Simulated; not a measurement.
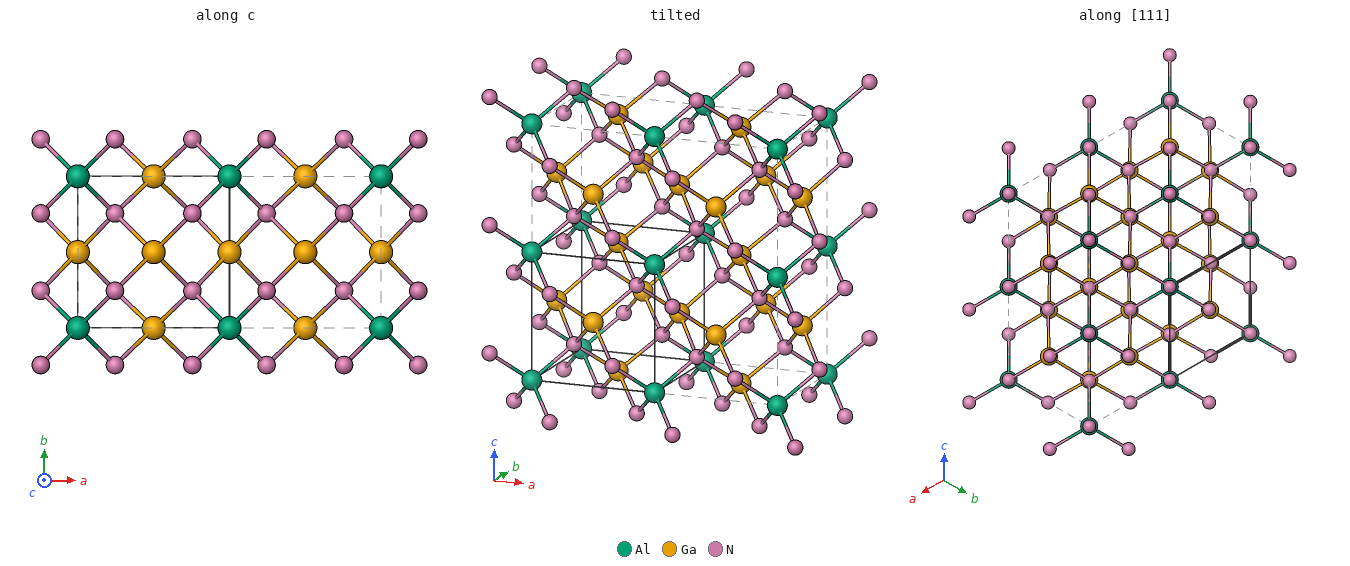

View along the c axis, slightly off an axis and along [111], drawn as a ball-and-stick model. A block of 2×1×2 cells is shown, with one conventional unit cell in solid outline. Some atoms of the next cells are drawn as well. Cell: a = 4.465 Å, b = 4.465 Å, c = 4.465 Å, α = 90.00°, β = 90.00°, γ = 90.00°.

Explain the picture.

Formula: AlGa₃N₄. The lattice is primitive cubic and the space group P-43m (No. 215). It has 8 atoms to the cell (1 Al, 3 Ga, 4 N). Around each Al lie four N in a tetrahedral arrangement at about 1.9 Å. The neighbours of Ga are four N in a tetrahedral arrangement at about 1.9 Å. Each N atom is coordinated by three Ga and one Al in a tetrahedral arrangement (about 1.9 Å to Ga, 1.9 Å to Al). The bonds build a three-dimensional framework.

It derives from a structure listed in the Materials Project. What is shown is the relaxed result from DFT r2SCAN, scalar-relativistic, plane waves, PAW.

Time and hardware: a run of the r2SCAN cell relaxation behind this (8 atoms in its input) took 68 s of wall time on 2 threads of Intel Xeon at 2.5 GHz (Skylake/Cascade Lake), with a peak memory of 0.61 GiB. The host was shared, so the time is rough. The program was a development build.
